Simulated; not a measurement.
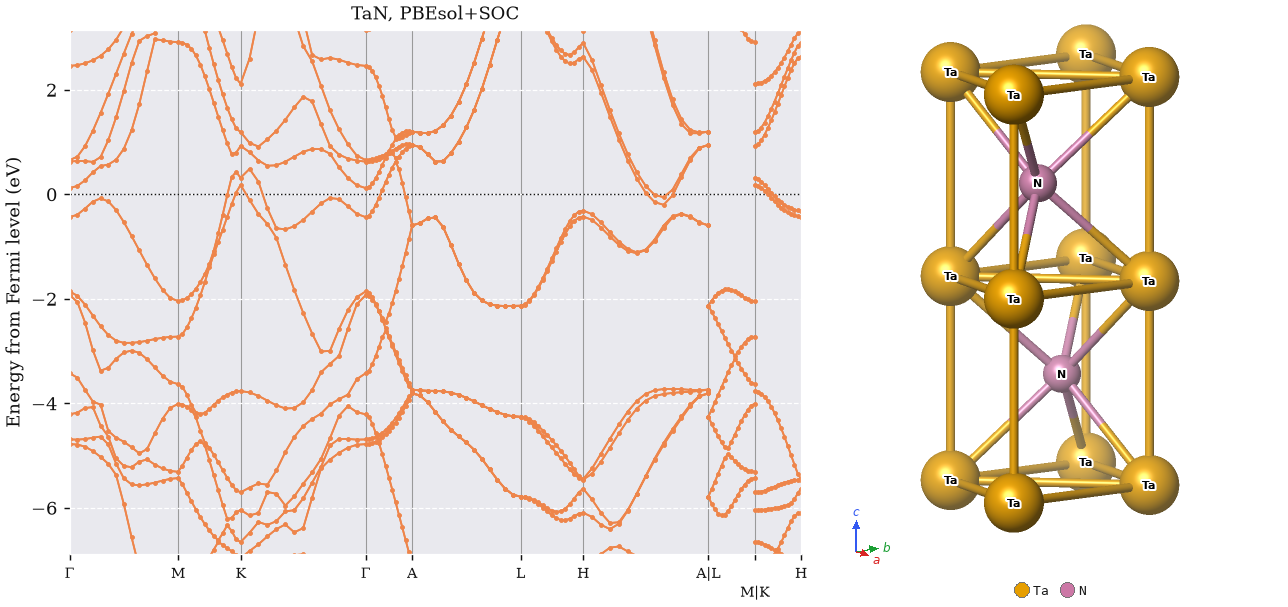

Band structure, beside the structure. Energies are counted from the Fermi level.

System: NiAs-type TaN, space group P6_3/mmc (No. 194), 4 atoms in the cell; a = 2.922 Å, c = 5.917 Å (hexagonal axes).

Method: PBEsol, built-in PAW, spin-orbit coupling, no magnetisation, 7×7×4 k mesh, 420 eV cutoff, Fermi-Dirac smearing of 0.05 eV.

Question: Metal, semiconductor or insulator?

Answer: A metal: bands cross the Fermi level along this path.

Question: Which levels at K lie nearest to the Fermi level?

Answer: At K the nearest levels lie 3.77 eV below and 0.18 eV above the Fermi level.

The PAW data sets were made with another functional. The k mesh is thin for a metal, so its Fermi level is uncertain. The cell is at −11 GPa in this functional. The usual form of TaN is the ε phase (P-62m). Bands are joined in order of energy, so crossings between the computed points show as kinks or gaps.

A run of the PBEsol band structure with spin-orbit coupling behind this (4 atoms in its input) needed 37 s of wall time on one thread of Intel Xeon at 2.3 GHz, with a peak memory of 0.57 GiB. The host was shared, and the program was a development build.
